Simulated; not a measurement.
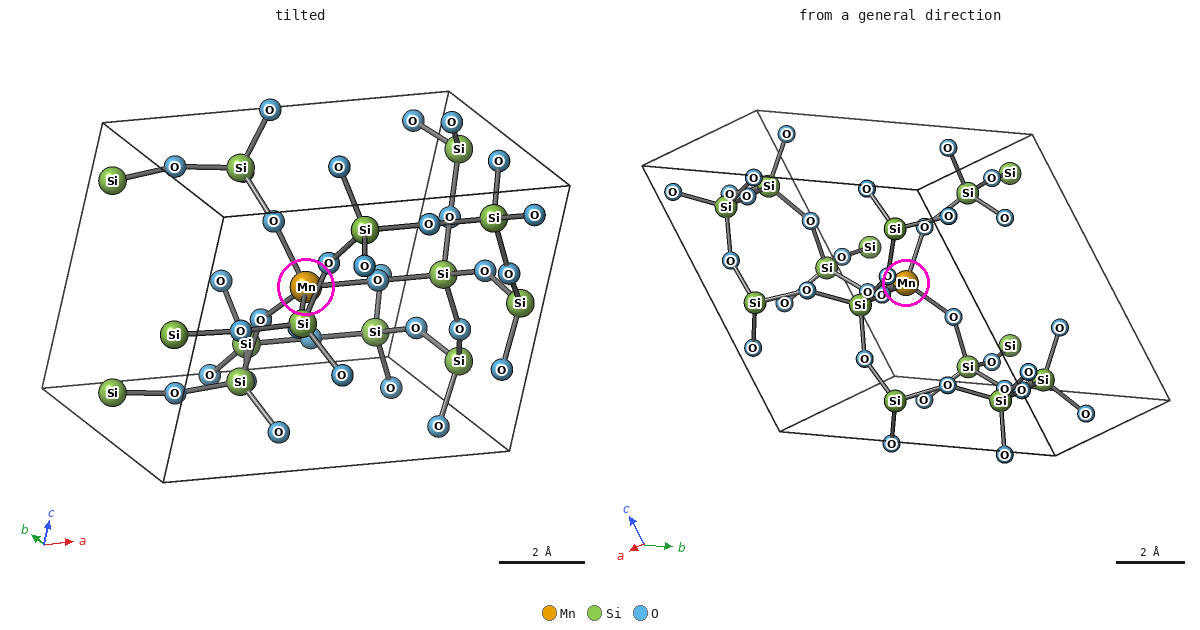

Drawn in the ball-and-stick manner and seen slightly off an axis and from a general direction. The lines enclose the supercell; boundary atoms appear with their images. The host is SiO2, in a cell of 36 sites, and the cell is neutral. A ring marks the defect's site.

### Name the defect and give its surroundings.

Manganese on a silicon site (a substitutional impurity). It is bonded to four O in a distorted tetrahedral arrangement at about 1.8 Å.

Results below were computed with DFT PBE, scalar-relativistic, plane waves, PAW; the settings were wavefunction cutoff 420 eV, k-grid 2×2×2, Gaussian smearing of 0.01 eV, collinear spins.

### Does the cell have a net magnetic moment?

Yes, 3.0 μB in the cell.

The atoms were relaxed in the host's cell with DFT PBE, scalar-relativistic, plane waves, PAW.

Timing: the PBE relaxation behind this (36 atoms in its input) took 2.6 min of wall time on 4 threads of Arm Neoverse V1, with a peak memory of 2.1 GiB. The machine was shared with other jobs. The program was a development build.
